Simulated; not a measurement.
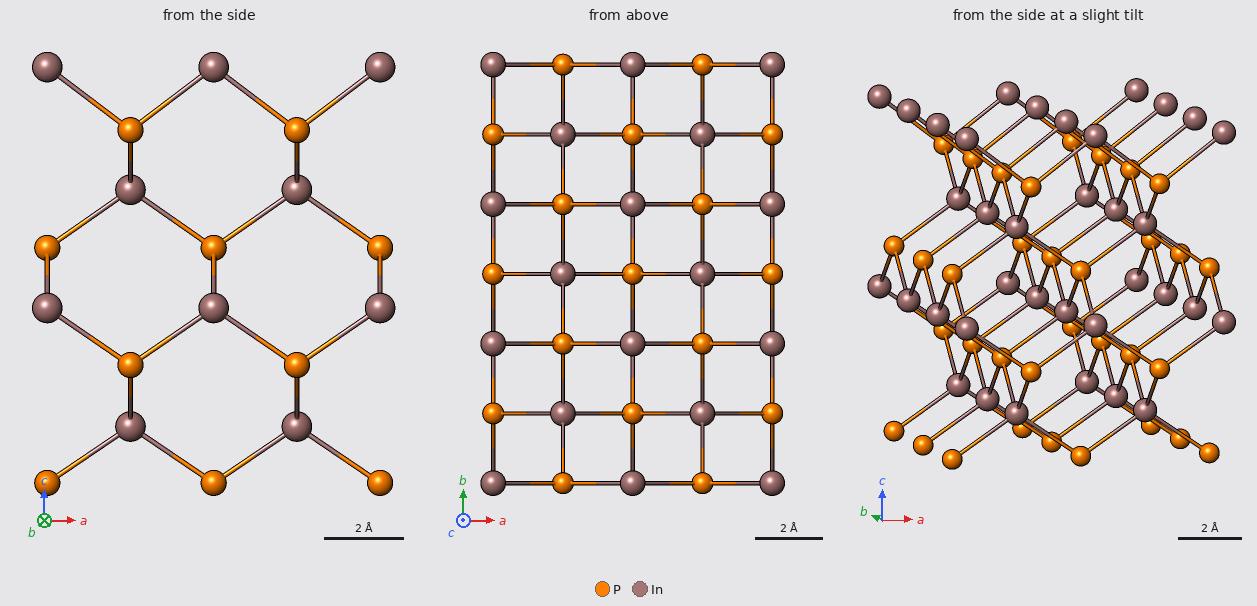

A ball-and-stick picture of a periodic slab, seen from the side, from above and from the side at a slight tilt. The surface normal points up in side views; the vacuum is left out. 2×3 cells are drawn in the plane, with atoms at the edges repeated.

The cell holds 4 In, 4 P. The slab was cut from bulk InP (F-43m).

**What is exposed at the top and at the bottom?**

The top face ends in In, the bottom face in P. The faces differ, so the slab can carry a dipole.

**What is its extent along the surface normal?**

About 11 Å from the lowest to the highest atom.

**What is the order of the atomic planes, starting from the top?**

Eight planes: In / P / In / P / In / P / In / P.

**What is the orientation of the surface?**

(1 0 0).

Calculation details: DFT PBE, scalar-relativistic, plane waves, PAW; plane waves up to 420 eV, Brillouin-zone sampling on an 8×8×1 mesh, Gaussian smearing of 0.05 eV, no spin polarisation.

**State the work functions.**

4.50 eV at the top and 6.12 eV at the bottom.

Its origin is a structure based on an entry of the Crystallography Open Database, from which, or from its relaxed cell, a slab was cut. The atoms were relaxed in a fixed cell with DFT PBE, scalar-relativistic, plane waves, PAW.

The PBE relaxation behind this (8 atoms in its input) took 2.9 min of wall time on one thread of virtual AMD Turin (Zen 5), with a peak memory of 0.79 GiB. Launch command: `dft run input.yaml --threads 1 --pin off --max-ram 2560MiB --backend cpu --events-out ev --progress --plain --runs-dir out`. The host was shared, and the program was a development build.
